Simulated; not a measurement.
```yaml
crystal:
  lattice:
    - [11.80750, 0.00000, -0.01870]
    - [0.00000, 4.11014, 0.00000]
    - [-1.61608, 0.00000, 4.29982]
  atoms:
    - { symbol: In, position: [0.38601, 0.50000, 0.02728] }
    - { symbol: In, position: [0.88601, 0.00000, 0.02728] }
    - { symbol: In, position: [0.11399, 0.00000, 0.97272] }
    - { symbol: In, position: [0.61399, 0.50000, 0.97272] }
    - { symbol: Se, position: [0.15552, 0.50000, 0.64466] }
    - { symbol: Se, position: [0.65552, 0.00000, 0.64466] }
    - { symbol: Se, position: [0.34448, 0.00000, 0.35534] }
    - { symbol: Se, position: [0.84448, 0.50000, 0.35534] }
```

Space group C2/m; started from the InSe prototype.

Theory: DFT r2SCAN, scalar-relativistic, plane waves, PAW.

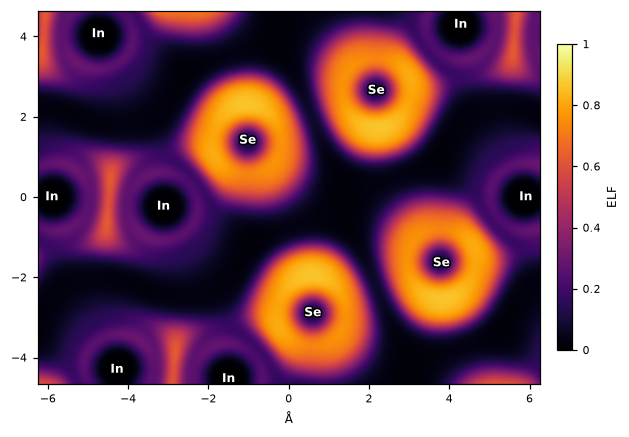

InSe. ELF on the (010) plane of the conventional cell.

Core electrons are frozen (PAW), and the valence fields are smoothed inside the atomic spheres.

Question: Read the bonding off the picture.

Answer: Atoms in the plane: In and Se. In–Se (2.67 Å): the ELF is about 0.55 at the midpoint. In–In (2.79 Å): the ELF peaks at about 0.60 between the atoms. The ELF also peaks beside Se, away from the bonds: lone-pair regions.

Question: Metal or insulator at this level of theory?

Answer: It is gapped, with a Kohn–Sham gap of 1.2 eV at the computed k-points, an upper bound to the gap of this method.

Time and hardware: the r2SCAN single point behind this (4 atoms in its input) took 61 s of wall time on 4 threads of Arm Neoverse V1, with a peak memory of 1.6 GiB. The command was `dft run input.yaml --threads 4 --pin off --max-ram 9216MiB --backend cpu --events-out ev --progress --plain --runs-dir out`. The host was shared, so the time is rough. The program was a development build.
